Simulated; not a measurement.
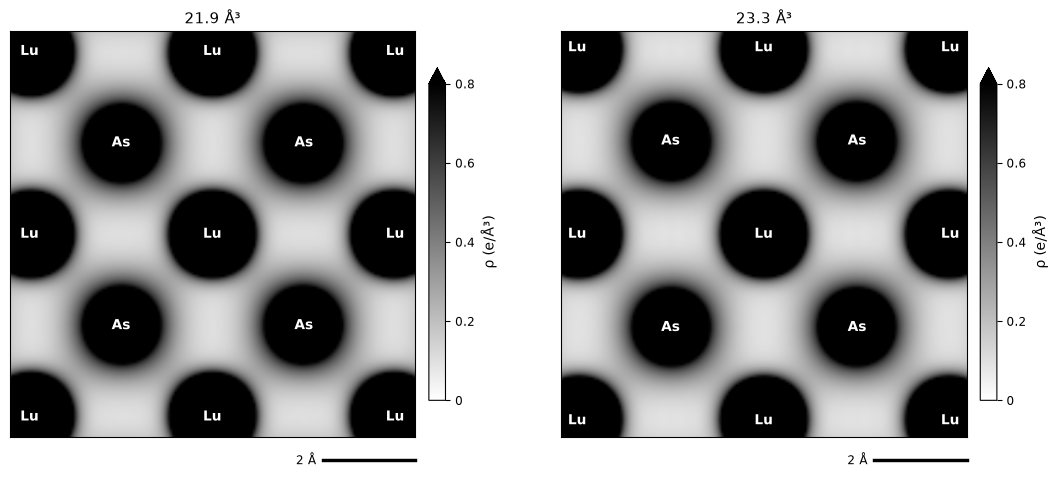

LuAs. The valence electron density of cells scaled evenly to different volumes (given per atom above each panel), on the (110) plane of each (indices in the axes of the cell below), at one length scale and on one colour scale.

A structure from a database of computed crystals, not necessarily the ambient phase.

These are results of Kohn-Sham DFT of a periodic cell, PBEsol, built-in PAW, not measurements.

The largest cell:

```
Lu As
1.0
     0.00000    2.85699    2.85699
     2.85699    0.00000    2.85699
     2.85699    2.85699    0.00000
Lu As
1 1
Direct
  0.50000 0.50000 0.50000
  0.00000 0.00000 0.00000
```

| volume (Å³/atom) | Lu–As contact in the plane (Å) | ρ at its midpoint (e/Å³) | pressure (GPa) | 
| --- | --- | --- | --- |
| 21.95 | 2.800 | 0.289 | 0.5 | 
| 22.86 | 2.838 | ? | ? | 
| 23.32 | 2.857 | 0.266 | −4.2 | 

**What values belong in the row with question marks?**

Over the known rows ln ρ falls by 1.45 per Å of Lu–As distance (the line through the two), which gives 0.273 e/Å³ at 2.838 Å; the calculation gives 0.273 e/Å³. For the pressure, a straight line in volume between the neighbouring rows gives −2.6 GPa; the calculation gives −2.8.

Wall time of the runs with 2 atoms in the input: PBEsol single point (2 runs), 1.5 to 1.6 s each; PBEsol band structure, 3.4 s. They ran on 2 threads of Intel Xeon Platinum 8375C (Ice Lake). This isn't a like-for-like benchmark. The hosts were shared, so the times are rough. The program was a development build.
